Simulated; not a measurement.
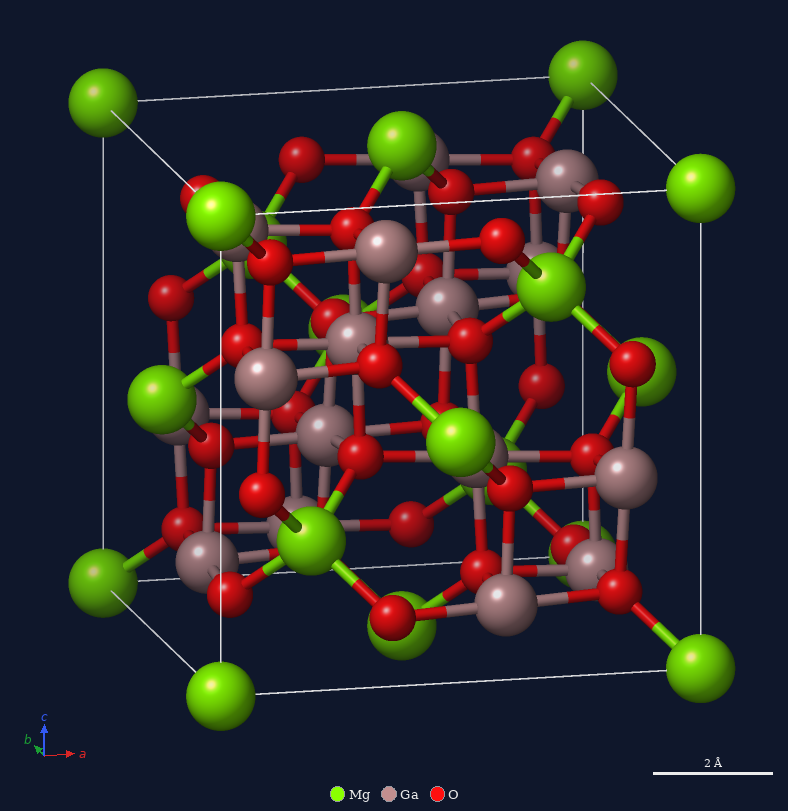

The figure gives a ball-and-stick picture of the atoms, viewed slightly off an axis. The box is the conventional unit cell; atoms on or close to its faces, edges and corners are drawn wherever they repeat.

Bonding distances used: Ga–O up to 2.44 Å, Mg–O up to 2.48 Å (cut-off distances).

The composition is MgGa2O4.

### To which structure type does it belong?

Spinel.

### To which atoms is each O bonded?

Each O has three Ga and one Mg (about 2.0 Å to Ga, 2.0 Å to Mg).

### Give the coordination environment of Ga.

Six O in a distorted octahedral arrangement at about 2.0 Å.

### Is the bonded network molecular, chain-like, layered or three-dimensional?

The bonds build a three-dimensional framework.

The model was built from a structure listed in the Materials Project. Earlier steps of the study may have refined or changed the cell and positions. It was run through an electronic-structure code as a DFT input.

At this level of theory the cell isn't at rest (compressed, at 6 GPa), so its distances can differ from those at equilibrium, the more so the softer the solid.

Timing: the PBE single point behind this (14 atoms in its input) took 8.5 s of wall time on 4 threads of Intel Xeon at 2.5 GHz (Skylake/Cascade Lake), with a peak memory of 0.6 GiB. The host was shared with other jobs. The program was a development build.
